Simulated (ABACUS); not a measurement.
# Geometry relaxation, with input and output: Fe (part 1 of 3)

Fe (Im-3m, 1 atom in the cell), computed with Kohn-Sham DFT of a periodic cell, BLYP, unnamed-code NC PBE, spin-polarised (ABACUS 3.10.1).

The structure derives from an entry of the Crystallography Open Database.

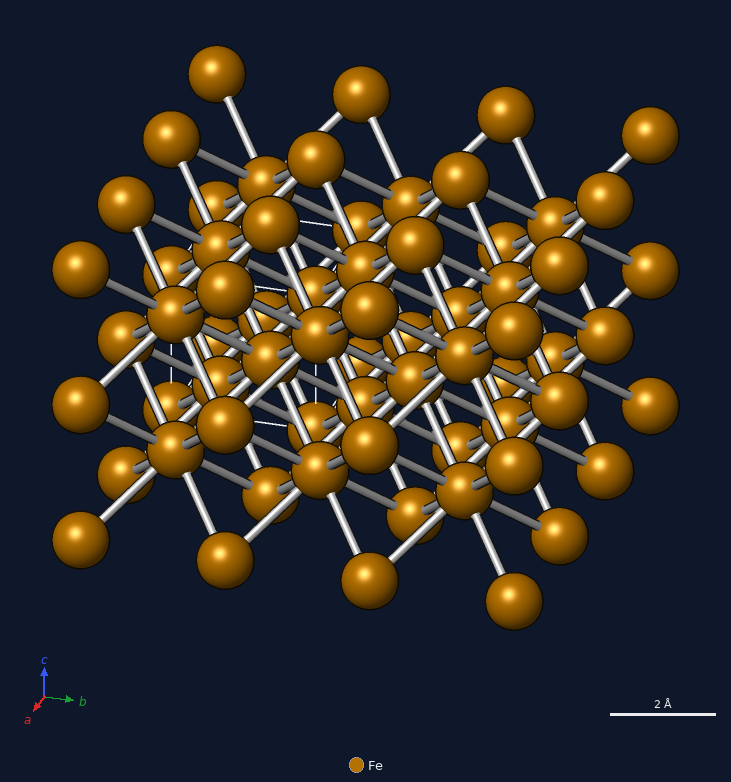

Figure 1. The starting structure (ball-and-stick view of the cell 2 times as large as that of the calculation, set on its symmetry axes, repeated 3 × 3 × 2, seen at an oblique angle). Near neighbours in the crystal (not all of them lie inside the picture): Fe has 8 Fe at 2.50 Å.

### Key numbers

| quantity | value |
| --- | --- |
| outcome | converged |
| space group (tolerance 0.01 Å) | Im-3m (229) |
| electrons treated | 16 |
| free energy | −3535.5847 eV |
| Fermi energy | 18.461 eV |
| gap on the k-point mesh | none (metallic) |
| net moment of the cell | 2.14 μB |
| integrated absolute moment | 2.26 μB |
| pressure | 0.05 GPa |
| final volume | 11.66 Å³ |
| largest force (length of the vector) at the end | under 0.001 eV/Å |
| final cell | a = 2.474 Å, b = 2.474 Å, c = 2.474 Å, α = 109.47°, β = 109.47°, γ = 109.47° |
| hardware | 4 threads of AMD EPYC (Zen 4), 16 GiB of memory available, shared host |
| wall time | 20 s (CPU time 77 s) |
| peak memory | 0.36 GiB |

### Input file
```python
"""ABACUS run from a structure file: ASE reads it, the script writes STRU, KPT and INPUT."""
import re
import subprocess
from ase.io import read
from ase.units import Bohr

atoms = read("Fe.xyz")
atoms = atoms[(-atoms.numbers).argsort(kind="stable")]  # ABACUS lists atoms element by element
pseudo = {'Fe': 'Fe.upf'}
orbital = {}
magmoms = [3.0]
kmesh = [10, 10, 10]
params = {
    'suffix': 'Fe',
    'calculation': 'cell-relax',
    'basis_type': 'pw',
    'pseudo_dir': './',
    'symmetry': 1,
    'dft_functional': 'GGA_X_B88+GGA_C_LYP',
    'ecutwfc': 90,
    'pseudo_rcut': 10,
    'nspin': 2,
    'nbands': 14,
    'ks_solver': 'dav',
    'smearing_method': 'fd',
    'smearing_sigma': 0.00367493,
    'scf_thr': 1e-08,
    'scf_nmax': 100,
    'mixing_type': 'broyden',
    'mixing_beta': 0.4,
    'cal_force': 1,
    'cal_stress': 1,
    'relax_nmax': 60,
    'force_thr_ev': 0.02,
    'relax_method': 'cg',
    'out_stru': 1,
    'stress_thr': 1,
    'kpar': 4,
}

symbols = atoms.get_chemical_symbols()
elements = list(dict.fromkeys(symbols))
lines = ["ATOMIC_SPECIES"] + [f"{e} {atoms.get_masses()[symbols.index(e)]:.4f} {pseudo[e]}" for e in elements]
if orbital:
    lines += ["", "NUMERICAL_ORBITAL"] + [orbital[e] for e in elements]
lines += ["", "LATTICE_CONSTANT", f"{1 / Bohr:.10f}", "", "LATTICE_VECTORS"]
lines += [" ".join(f"{x:.10f}" for x in v) for v in atoms.cell]
lines += ["", "ATOMIC_POSITIONS", "Direct"]
for e in elements:
    lines += ["", e, "0.0", str(symbols.count(e))]
    for i, p in enumerate(atoms.get_scaled_positions(wrap=False)):
        if symbols[i] == e:
            mag = "" if magmoms is None else " mag " + " ".join(str(x) for x in (magmoms[i] if isinstance(magmoms[i], list) else [magmoms[i]]))
            lines.append(" ".join(f"{x:.10f}" for x in p) + " 1 1 1" + mag)
open("STRU", "w").write("\n".join(lines) + "\n")
open("KPT", "w").write("K_POINTS\n0\nGamma\n%d %d %d 0 0 0\n" % tuple(kmesh))
open("INPUT", "w").write("INPUT_PARAMETERS\n" + "".join(f"{k:<20s}{v}\n" for k, v in params.items()))

done = subprocess.run(['mpirun', '-np', '4', 'abacus'])
if done.returncode:
    raise SystemExit(done.returncode)
log = open("OUT.Fe/running_cell-relax.log").read()
print("final energy (eV):", re.findall(r"FINAL_ETOT_IS (\S+)", log))
```

### File Fe.xyz
```
1
Lattice="-1.4430000000 1.4430000000 1.4430000000 1.4430000000 -1.4430000000 1.4430000000 1.4430000000 1.4430000000 -1.4430000000" Properties=species:S:1:pos:R:3 pbc="T T T"
Fe     0.0000000000      0.0000000000      0.0000000000
```

### File INPUT
```
INPUT_PARAMETERS
suffix              Fe
calculation         cell-relax
basis_type          pw
pseudo_dir          ./
symmetry            1
dft_functional      GGA_X_B88+GGA_C_LYP
ecutwfc             90
pseudo_rcut         10
nspin               2
nbands              14
ks_solver           dav
smearing_method     fd
smearing_sigma      0.00367493
scf_thr             1e-08
scf_nmax            100
mixing_type         broyden
mixing_beta         0.4
cal_force           1
cal_stress          1
relax_nmax          60
force_thr_ev        0.02
relax_method        cg
out_stru            1
stress_thr          1
kpar                4
```

### File STRU
```
ATOMIC_SPECIES
Fe 55.8450 Fe.upf

LATTICE_CONSTANT
1.8897261258

LATTICE_VECTORS
-1.4430000000 1.4430000000 1.4430000000
1.4430000000 -1.4430000000 1.4430000000
1.4430000000 1.4430000000 -1.4430000000

ATOMIC_POSITIONS
Direct

Fe
0.0
1
-0.0000000000 0.0000000000 0.0000000000 1 1 1 mag 3.0
```

### File KPT
```
K_POINTS
0
Gamma
10 10 10 0 0 0
```

Launched with:
```bash
OMP_NUM_THREADS=1 python run_abacus.py > log
```

### The program's output
```
ABACUS v3.10.1

               Atomic-orbital Based Ab-initio Computation at UStc

 ------------------------------------------------------------------------------------

 READING GENERAL INFORMATION
                           global_out_dir = OUT.Fe/
                           global_in_card = INPUT
                               pseudo_dir = ./
                              orbital_dir =
                                    DSIZE = 4
                                    GSIZE = 1

 READING UNITCELL INFORMATION
                                    ntype = 1
                  lattice constant (Bohr) = 1.88973
              lattice constant (Angstrom) = 1

 READING ATOM TYPE 1
                               atom label = Fe
                      L=0, number of zeta = 1
                      L=1, number of zeta = 1
                      L=2, number of zeta = 1
             number of atom for this type = 1
               magnetization of element 1 = 3

                        TOTAL ATOM NUMBER = 1
DIRECT COORDINATES
    atom                   x                   y                   z     mag                  vx                  vy                  vz
taud_Fe1            0.0000000000        0.0000000000        0.0000000000  3.0000        0.0000000000        0.0000000000        0.0000000000

                          Volume (Bohr^3) = 81.1065
                             Volume (A^3) = 12.0187

 Lattice vectors: (Cartesian coordinate: in unit of a_0)
               -1.443              +1.443              +1.443
               +1.443              -1.443              +1.443
               +1.443              +1.443              -1.443
 Reciprocal vectors: (Cartesian coordinate: in unit of 2 pi/a_0)
                   +0             +0.3465             +0.3465
              +0.3465                  +0             +0.3465
              +0.3465             +0.3465                  +0
 The esolver type has been set to : ksdft_pw

                PAO radial cut off (Bohr) = 10

 Read in pseudopotential file is Fe.upf
                     pseudopotential type = NC
          exchange-correlation functional = PBE
                 nonlocal core correction = 1
                        valence electrons = 16
                                     lmax = 2
                           number of zeta = 4
                     number of projectors = 6
                           L of projector = 0
                           L of projector = 0
                           L of projector = 1
                           L of projector = 1
                           L of projector = 2
                           L of projector = 2
 XC functional updated to : GGA_X_B88+GGA_C_LYP
          exchange-correlation functional = GGA_X_B88+GGA_C_LYP
     initial pseudo atomic orbital number = 10
 The readin total magnetization is 3

 SETUP THE ELECTRONS NUMBER
            electron number of element Fe = 16
      total electron number of element Fe = 16
            AUTOSET number of electrons:  = 16
                           occupied bands = 8
                                   NBANDS = 14
                                   NLOCAL = 9

%%%%%%%%%%%%%%%%%%%%%%%%%%%%%%%%%%%%%%%%%%%%%%%%%%%%%%%%%%%%%%%%%%%%%%%%%%%%%%%%%%%%%%%%%%%%%%%%%%%%%%%%%%
 Warning: the number of valence electrons in pseudopotential > 8 for Fe: [Ar] 3d6 4s2
 Pseudopotentials with additional electrons can yield (more) accurate outcomes, but may be less efficient.
 If you're confident that your chosen pseudopotential is appropriate, you can safely ignore this warning.
%%%%%%%%%%%%%%%%%%%%%%%%%%%%%%%%%%%%%%%%%%%%%%%%%%%%%%%%%%%%%%%%%%%%%%%%%%%%%%%%%%%%%%%%%%%%%%%%%%%%%%%%%%

 SETUP THE PLANE WAVE BASIS
 energy cutoff for charge/potential (unit:Ry) = 360
            fft grid for charge/potential = [ 30, 30, 30 ]
                        fft grid division = [ 1, 1, 1 ]
        big fft grid for charge/potential = [ 30, 30, 30 ]
                                     nbxx = 27000
                                     nrxx = 27000

 SETUP PLANE WAVES FOR CHARGE/POTENTIAL
                    number of plane waves = 9405
                         number of sticks = 607

 PARALLEL PW FOR CHARGE/POTENTIAL
     PROC   COLUMNS(POT)             PW
        1            607           9405
 --------------- sum -------------------
        1            607           9405
                            number of |g| = 126
                                  max |g| = 32.4169
                                  min |g| = 0

----------- Double Check Mixing Parameters Begin ------------
mixing_type: broyden
mixing_beta: 0.4
mixing_gg0: 1
mixing_gg0_min: 0.1
mixing_beta_mag: 1.6
mixing_gg0_mag: 0
mixing_ndim: 8
----------- Double Check Mixing Parameters End ------------

 LATTICE VECTORS: (CARTESIAN COORDINATE: IN UNIT OF A0)
               -1.443              +1.443              +1.443
               +1.443              -1.443              +1.443
               +1.443              +1.443              -1.443
                       right hand lattice = 1
                                   NORM_A = 2.49935
                                   NORM_B = 2.49935
                                   NORM_C = 2.49935
                           ALPHA (DEGREE) = 109.471
                           BETA  (DEGREE) = 109.471
                           GAMMA (DEGREE) = 109.471

 The lattice vectors have been changed (STRU_SIMPLE.cif)

(for optimal symmetric configuration:)
                             BRAVAIS TYPE = 2
                     BRAVAIS LATTICE NAME = 02. Cubic I (body-centered)
                                    ibrav = 2
                                    IBRAV = 2
                                  BRAVAIS = BODY CENTERED CUBIC
                       LATTICE CONSTANT A = 2.886
Original cell was already a primitive cell.
                        ROTATION MATRICES = 48
              PURE POINT GROUP OPERATIONS = 48
                   SPACE GROUP OPERATIONS = 48
                              POINT GROUP = O_h
               POINT GROUP IN SPACE GROUP = O_h

 SETUP K-POINTS
                                    nspin = 2
                   Input type of k points = Monkhorst-Pack(Gamma)
                                   nkstot = 1000
                       right hand lattice = 1
(for reciprocal lattice: )
                             BRAVAIS TYPE = 3
                     BRAVAIS LATTICE NAME = 03. Cubic F (face-centered)
                                    ibrav = 3
                       right hand lattice = 1
(for k-lattice: )
                             BRAVAIS TYPE = 3
                     BRAVAIS LATTICE NAME = 03. Cubic F (face-centered)
                                    ibrav = 3
                       right hand lattice = 1
                        ROTATION MATRICES = 48
                               nkstot_ibz = 47
K-POINTS REDUCTION ACCORDING TO SYMMETRY
     IBZ    DIRECT_X    DIRECT_Y    DIRECT_Z  WEIGHT  ibz2bz
       1  0.00000000  0.00000000  0.00000000  0.0010       0
       2 -0.10000000  0.10000000  0.00000000  0.0120       1
       3 -0.20000000  0.20000000  0.00000000  0.0120       2
       4 -0.30000000  0.30000000  0.00000000  0.0120       3
       5 -0.40000000  0.40000000  0.00000000  0.0120       4
       6  0.50000000  0.50000000  0.00000000  0.0060       5
       7  0.10000000  0.10000000 -0.20000000  0.0240      11
       8 -0.10000000 -0.20000000  0.30000000  0.0480      12
       9 -0.40000000  0.30000000  0.10000000  0.0480      13
      10  0.50000000  0.40000000  0.10000000  0.0480      14
      11 -0.20000000 -0.20000000  0.40000000  0.0240      22
      12  0.50000000  0.30000000  0.20000000  0.0480      23
      13  0.40000000  0.40000000  0.20000000  0.0240      24
      14  0.40000000  0.30000000  0.30000000  0.0240      33
      15 -0.10000000 -0.10000000  0.30000000  0.0080     111
      16 -0.10000000 -0.20000000  0.40000000  0.0240     112
      17  0.50000000  0.30000000  0.10000000  0.0240     113
      18  0.40000000  0.40000000  0.10000000  0.0120     114
      19 -0.10000000  0.10000000  0.10000000  0.0060     119
      20  0.50000000  0.20000000  0.20000000  0.0240     122
      21  0.40000000  0.30000000  0.20000000  0.0480     123
      22 -0.20000000  0.20000000  0.10000000  0.0240     128
      23  0.30000000  0.30000000  0.30000000  0.0080     133
      24 -0.30000000  0.30000000  0.10000000  0.0240     137
      25 -0.30000000  0.20000000  0.20000000  0.0240     138
      26 -0.40000000  0.40000000  0.10000000  0.0240     146
      27 -0.40000000  0.30000000  0.20000000  0.0480     147
      28  0.50000000  0.50000000  0.10000000  0.0120     155
      29  0.50000000  0.40000000  0.20000000  0.0480     156
      30  0.50000000  0.30000000  0.30000000  0.0240     157
[... 17 further k points ...]

                               nkstot now = 47
[... K-POINTS DIRECT COORDINATES: 47 rows ...]

           k-point number in this process = 12
       minimum distributed K point number = 11
[... stars of the k points ...]
                             nks(nspin=2) = 24
                          nkstot(nspin=2) = 94

[... K-POINTS CARTESIAN COORDINATES: 24 rows ...]

[... K-POINTS DIRECT COORDINATES: 24 rows ...]

 SETUP PLANE WAVES FOR WAVE FUNCTIONS
     energy cutoff for wavefunc (unit:Ry) = 90
              fft grid for wave functions = [ 30, 30, 30 ]
                    number of plane waves = 1745
                         number of sticks = 201

 PARALLEL PW FOR WAVE FUNCTIONS
     PROC   COLUMNS(POT)             PW
        1            201           1745
 --------------- sum -------------------
        1            201           1745

 SETUP NONLOCAL PSEUDOPOTENTIALS IN PLANE WAVE BASIS
 Fe non-local projectors:
 projector 1 L=0
 projector 2 L=0
 projector 3 L=1
 projector 4 L=1
 projector 5 L=2
 projector 6 L=2
      TOTAL NUMBER OF NONLOCAL PROJECTORS = 18

 Init Non-Local PseudoPotential table :
 Init Non-Local-Pseudopotential done.

                                     npwx = 1180

 Make real space PAO into reciprocal space.
       max mesh points in Pseudopotential = 1001
     dq(describe PAO in reciprocal space) = 0.01
                                    max q = 1905

 number of pseudo atomic orbitals for Fe is 4
WARNING: norm of atomic wavefunction # 4 of atomic type Fe is 0.999905, renormalized

 -------------------------------------------
 STEP OF RELAXATION : 1
 -------------------------------------------
                                 init_chg = atomic
```
